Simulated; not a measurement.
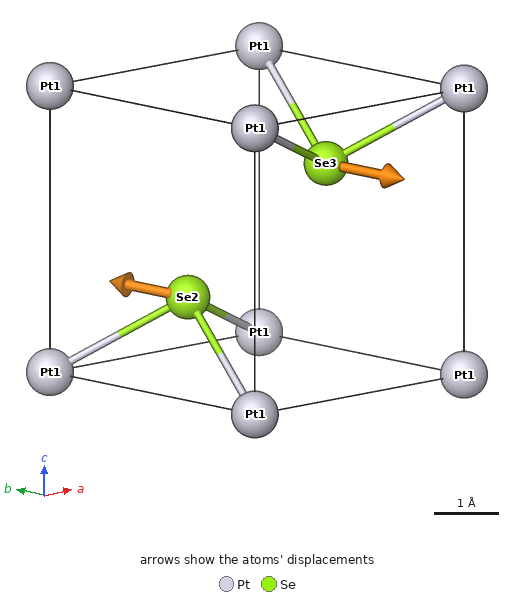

Phonons of a crystal of PtSe₂ relaxed at 1 GPa, space group P-3m1 (No. 164), at the zone centre. The optical levels lie at 159 (×2), 203, 215 (×3) cm⁻¹. One mode is drawn. The orange arrows are the displacements of the atoms (eigenvector over the root of the mass), of arbitrary overall length and sign. The picture is a ball-and-stick view of the cell of the calculation, seen from a free direction.

Theory: DFT PBEsol, scalar-relativistic, plane waves, PAW. Set-up: plane-wave cutoff 420 eV; k-point mesh 12 × 12 × 8; occupations fermi dirac; smearing width 0.15 eV; target pressure 1 GPa; no spin polarisation.

The frequencies depend somewhat on the k-mesh and the smearing.

### To which level does it belong?

The level at 159 cm⁻¹. This is the E_g mode (doubly degenerate; one member of the set is drawn), the lowest optical level, Raman-active by symmetry. The Pt atoms stay at rest; atoms of one kind move against one another, with no net shift of their sublattice.

Limits of the set-up: without a dispersion correction the spacing of layers or molecules that only dispersion holds together is unreliable.

Time and hardware: the PBEsol phonon run behind this took 3 min of wall time on one thread of Intel Xeon Platinum 8488C (Sapphire Rapids), with a peak memory of 1.9 GiB. The command was `dft run input.yaml --threads 1 --pin off --max-ram 3072MiB --backend cpu --events-out ev --progress --plain --runs-dir out`. The host was shared with other jobs. The program was a development build.
